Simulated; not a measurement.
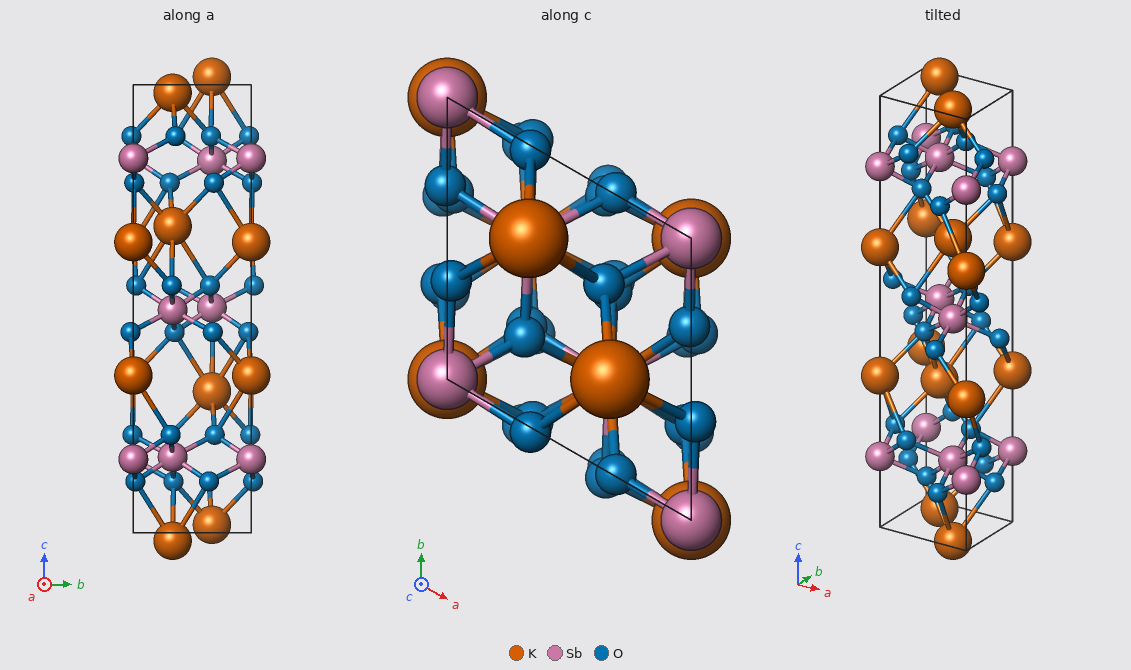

A ball-and-stick rendering, viewed along the a axis, along the c axis and slightly off an axis. The edges of the conventional unit cell are marked.

Unit-cell dimensions: a = 5.290 Å, b = 5.290 Å, c = 17.424 Å, α = 90.00°, β = 90.00°, γ = 120.00°.

Bonds are drawn for K–O up to 3.10 Å, O–Sb up to 2.41 Å (cut-off distances).

The composition is KSbO₃.

Q: Name the lattice type.

A: Rhombohedral (trigonal R) lattice; the crystal system is trigonal.

Q: How many neighbours does K have, and of what kind?

A: Six O at about 2.5 to 2.8 Å. Not all metal-metal contacts are counted.

Q: Describe the environment of the Sb atoms.

A: Six O in a distorted octahedral arrangement at about 1.9 to 2.0 Å. Not all metal-metal contacts are counted.

Q: What is the topology of the bonding, in broad terms?

A: With all bonds counted the structure is a three-dimensional framework. Leaving out the bonds to K, what remains is SbO3 layers parallel to (001).

The model was built from a structure as deposited in the Crystallography Open Database. The cell was then strained or its atoms displaced on purpose. A calculation with the program used it as input.

At this level of theory the cell isn't at rest (compressed, at 14 GPa and force components up to 2.4 eV/Å), so its distances can differ from those at equilibrium, the more so the softer the solid.

The r2SCAN single point behind this (10 atoms in its input) took 49 s on 2 threads of Arm Neoverse N1, with a peak memory of 1 GiB. Command: `dft run input.yaml --threads 2 --pin off --max-ram 3584MiB --backend cpu --events-out ev --progress --plain --runs-dir out`. The host was shared, and the program was a development build.
